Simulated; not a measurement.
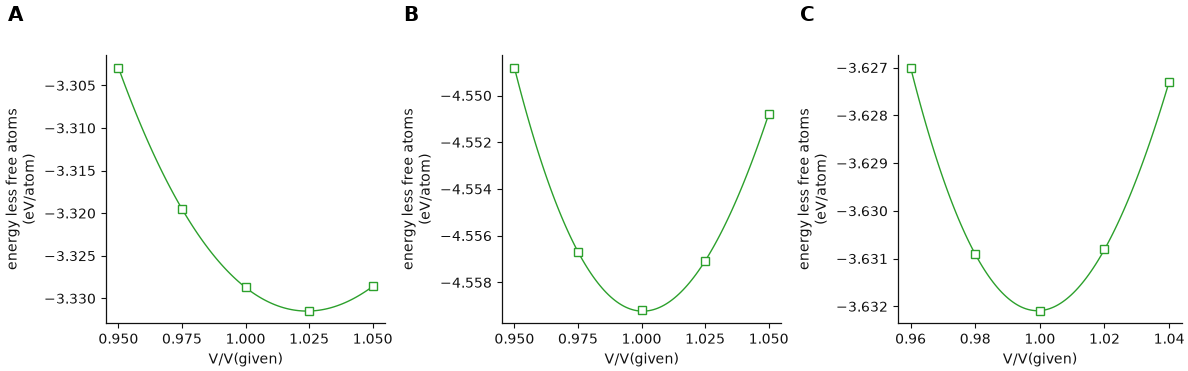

Each panel shows the energy less free atoms against V/V(given) for one of these solids: AsP, F-43m (No. 216), 25.0 Å³/atom; Be, Im-3m (No. 229), 7.8 Å³/atom; MgPd, Pm-3m (No. 221), 15.8 Å³/atom.

Computed with an electronic-structure code: periodic Kohn-Sham DFT of a crystal at fixed atoms, scaled to the stated factor times the given cell; pressure positive in compression, energy less spherical unpolarised free atoms. Level: PBE.

Q: Match the panels to the solids.

A: A is MgPd (energy less free atoms from −3.3315 eV/atom to −3.3029 eV/atom, V0 16.16 Å³/atom, B0 94.4 GPa); B is AsP (energy less free atoms from −4.5592 eV/atom to −4.5488 eV/atom, V0 24.97 Å³/atom, B0 48 GPa); C is Be (energy less free atoms from −3.6321 eV/atom to −3.6270 eV/atom, V0 7.811 Å³/atom, B0 127 GPa).

Timing: 15 timed runs behind this needed 3.3 to 43 s of wall time each (median 11 s), on one thread (processor not recorded). The program was a development build.
